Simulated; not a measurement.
**ScPt: 5 runs along one coordinate**

System: ScPt (2 atoms in the cell).
Method: DFT PBEsol, scalar-relativistic, plane waves, PAW, no spin polarisation.

The 5 runs differ only in the geometry, by an even scaling of the cell at fixed fractional positions. The structure derives from an entry of the Crystallography Open Database.

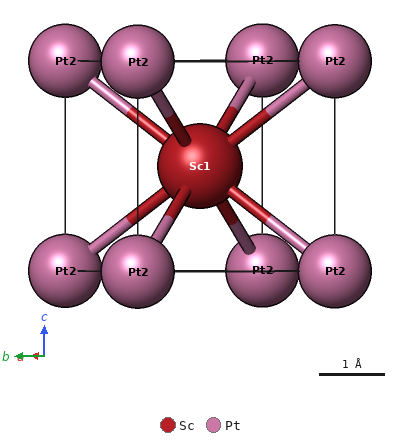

Figure 1. The structure of run 3 (ball-and-stick view of the cell of the calculation, seen at an oblique angle; atoms are numbered from 1 in the order of the input). An atom can appear more than once, as a periodic image.

### Input of run 3
```yaml
crystal:
  lattice:
    - [3.2395715682, 0.0, 0.0]
    - [0.0, 3.2395715682, 0.0]
    - [0.0, 0.0, 3.2395715682]
  atoms:
    - { symbol: Sc, position: [0.5, 0.5, 0.5] }
    - { symbol: Pt, position: [0.0, 0.0, 0.0] }
basis:
  ecutwfc: 420
kpoints:
  mp_grid: { grid: [14, 14, 14] }
hamiltonian:
  xc: pbesol
scf:
  occupations: { method: fermi_dirac, width: 0.15 }
output:
  eigenvalues: true
phonons:
  method: dfpt
  eigenvectors: true
```

Command:
```bash
dft run input.yaml --threads 1 --pin off --max-ram 3072MiB --backend cpu --events-out ev --progress --plain --runs-dir out
```

Lattice vectors (Å) and fractional positions of run 3:
```
   3.239572    0.000000    0.000000
   0.000000    3.239572    0.000000
   0.000000    0.000000    3.239572
Sc  0.500000  0.500000  0.500000
Pt  0.000000  0.000000  0.000000
```

Run 2 differs from it as follows:
```diff
-    - [3.2395715682, 0.0, 0.0]
-    - [0.0, 3.2395715682, 0.0]
-    - [0.0, 0.0, 3.2395715682]
+    - [3.2383882825, 0.0, 0.0]
+    - [0.0, 3.2383882825, 0.0]
+    - [0.0, 0.0, 3.2383882825]
```

### Results, with one run withheld

```csv
run,volume per atom (Å³),"free energy per atom, from the lowest run given (meV)"
1,16.345,29.13
2,16.981,?
3,16.999,3.03
4,17.327,0.00
5,17.674,3.14
```

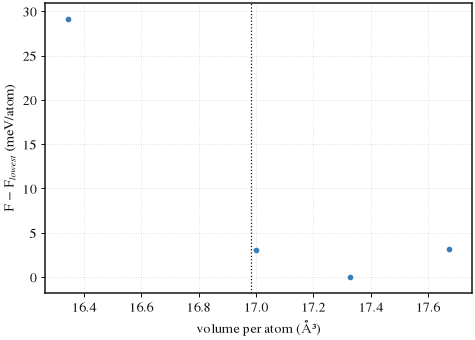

Figure 2. Free energy per atom of the runs given; the dotted line marks run 2.

Fit the runs given and predict run 2.

A quadratic polynomial in V^(−2/3) (the Birch–Murnaghan form), fitted to the 4 runs given, misses them by at most 0.02 meV per atom. With x = V^(−2/3) − 0.15081 Å⁻², it reads F = 1.7831 + 2443.5 x + 8.2874e+05 x² (meV per atom). At run 2 it gives 3.39 meV per atom, and the run itself gives 3.39. The fit has its minimum at 17.328 Å³ per atom, where V d²F/dV² gives 152 GPa: the bulk modulus at this level, since symmetry fixes the shape and the positions.

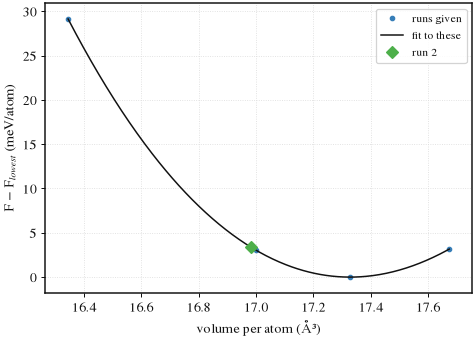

Figure 3. The fit and the withheld run.

### Output, shortened to warnings, some set-up lines, iterations and results (run 2)
```
Basis set: ecut = 420 eV, 691 PW (Γ), exchange–correlation on 48×48×48 points (8 copies of the dense FFT grid, shifted against one another)
Symmetry: 48 space group operations
k-points: 288 of 2744 (irreducible under 8 space group operations, time reversal used)
Initial density: superposition of atomic densities (neutral atoms: chi_scale 0, normalization atom), corrected by the library's trained network
[...]
SCF iter   1: F=—  HF=-14497.648310 eV  |F-HF|=—  |Δ(HF+E_count)|=         —  Δρ=7.98e-3  dr2=2.83e-2  ethr=1.77e-3  ⟨swp⟩=4.3  Hψ=22210  notcnv=0
SCF iter   2: F=—  HF=-14497.644464 eV  |F-HF|=—  |Δ(HF+E_count)|=   3.85e-3  Δρ=4.55e-3  dr2=1.02e-2  ethr=9.76e-5  ⟨swp⟩=1.0  Hψ=8065  notcnv=0
SCF iter   3: F=—  HF=-14497.642413 eV  |F-HF|=—  |Δ(HF+E_count)|=   2.05e-3  Δρ=4.51e-4  dr2=1.23e-4  ethr=3.51e-5  ⟨swp⟩=2.0  Hψ=7013  notcnv=0
SCF iter   4: F=—  HF=-14497.642406 eV  |F-HF|=—  |Δ(HF+E_count)|=   6.35e-6  Δρ=5.00e-5  dr2=7.60e-7  ethr=4.24e-7  ⟨swp⟩=1.9  Hψ=6731  notcnv=0
SCF iter   5: F=—  HF=-14497.642408 eV  |F-HF|=—  |Δ(HF+E_count)|=   1.19e-6  Δρ=5.32e-6  dr2=5.48e-9  ethr=2.62e-9  ⟨swp⟩=3.0  Hψ=11675  notcnv=0
SCF iter   6: F=—  HF=-14497.642408 eV  |F-HF|=—  |Δ(HF+E_count)|=   1.06e-9  Δρ=7.25e-7  dr2=1.06e-10  ethr=1.89e-11  ⟨swp⟩=2.2  Hψ=9535  notcnv=0
SCF iter   7: F=-14497.642408 eV  HF=-14497.642408 eV  |F-HF|=3.64e-12  |Δ(HF+E_count)|=  2.18e-11  Δρ=7.97e-8  dr2=2.60e-12  ethr=1.00e-12  ⟨swp⟩=5.0  Hψ=22103  notcnv=0
SCF 1 converged in 7 iterations: F = -14497.642408 eV  dr2 = 2.60e-12
DFPT response loops at Γ: preconditioner auto → Kerker (q_TF=auto, 2.657 Å⁻¹) (partly filled bands, converged f_vac=0.000); β = 1.00, the filter's whole step (`scf.mixing.beta` (0.50) is not read by the response loops under this deck's `scf.mixing.preconditioner`; to damp them name `kerker` or …
SCF converged after 7 iterations
Free energy (F): -14497.642408 eV
Harris-Foulkes:  -14497.642408 eV  (|F-HF|=3.64e-12)
Internal energy: -14497.551541 eV  (E = F + TS)
E sigma→0 (E₀):  -14497.596974 eV
Entropy (-TS):   -0.090866 eV (-45.433 meV/atom)
Fermi energy:    17.637512 eV
--- Per-component energies (eV) ---
  E_band       = -319.086156
  E_kinetic    = 903.252394
  E_local      = -2451.535361  (includes V_loc(G=0)·N_el)
  E_nonlocal   = 284.846516
  E_hartree    = 893.351960
  E_xc         = -366.251108
  E_vxc        = -434.341378  (∫ρ·V_xc dr)
  E_paw        = -10248.495410  (= ΣΔE_a)
  E_vpaw       = -408.012526  (= ΣTr[D̂ρ^β])
  E_aug_tail   = 0.000204  (compensation charges beyond the density's cutoff)
  E_ewald      = -3513.136742
  E_core_change = 0.416006  (= ΣΔE_core)
  E_smearing   = -0.090866  (= −TS)
  E_closure    = -0.000000  (closes the sum)
  Σ components = -14497.642408   (vs F -14497.642408, Δ=0.00e0)
--- Phonons (Γ-DFPT): 2 representative perturbations + reference, on 288 of 2744 k-points (Σ response iterations 6) ---
  k mesh reduced under 8 symmetry operations, with k and −k counted as one. Each operation leaves every solved perturbation unchanged. A smaller set is not used because it would not reduce the number of displacements times k-points to solve
  ASR residual: 9.000e-4 → 0.000e0 eV/Å²; symmetrization residual: 3.798e-6 eV/Å²
  ASR residual per site (eV/Å²): 9.00e-4 2.94e-4
  Γ frequencies (cm⁻¹): 0.00 0.00 0.00 179.02 179.02 179.02
  non-analytic LO–TO correction: not included (Born effective charges unavailable; polar crystals: no LO–TO splitting at Γ)
```

Notes: Results for this metal are sensitive to the k-point mesh. Spin–orbit coupling is left out, which matters for Pt.

Timing: 5 timed runs behind this (PBEsol phonon) took 15 s of wall time each, on one thread of AMD EPYC 9R45 (Zen 5). The hosts were shared, and the program was a development build.
